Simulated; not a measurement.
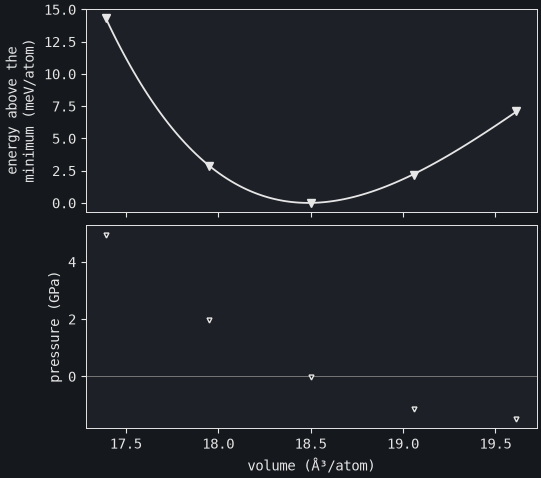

The picture above shows the energy above the minimum and pressure against volume for Ta₂Se, space group P4/nmm (No. 129).

Cell as given: a = 3.358 Å, b = 3.358 Å, c = 9.848 Å, α = 90.00°, β = 90.00°, γ = 90.00°; 6 atoms.

Method: third-order Birch-Murnaghan fit to density functional energies at scaled volumes of the given relaxed cell, shape and atoms relaxed at each volume (as far as symmetry leaves them free); energies count from the fitted minimum; plane waves with PAW datasets, Γ-centred k mesh. Level: PBEsol, no spin polarisation.

wave cutoff 420 eV; k mesh 10×10×4; occupations Gaussian; smearing width 0.1 eV.

Tabulate the plotted points.

```csv
volume (Å³/atom),energy above the minimum (meV/atom),pressure (GPa)
17.394,14.3,4.95
17.949,2.9,1.96
18.504,0.0,-0.01
19.059,2.2,-1.12
19.614,7.1,-1.49
```

Note: pressure derivative unusual.

Time and hardware: 5 of the runs behind this (inputs of 6 atoms) needed 53 to 85 s of wall time each (median 66 s), on 2 threads of Arm Neoverse V1 or Arm Neoverse V2. The hosts were shared, so the times are rough. The program was a development build.
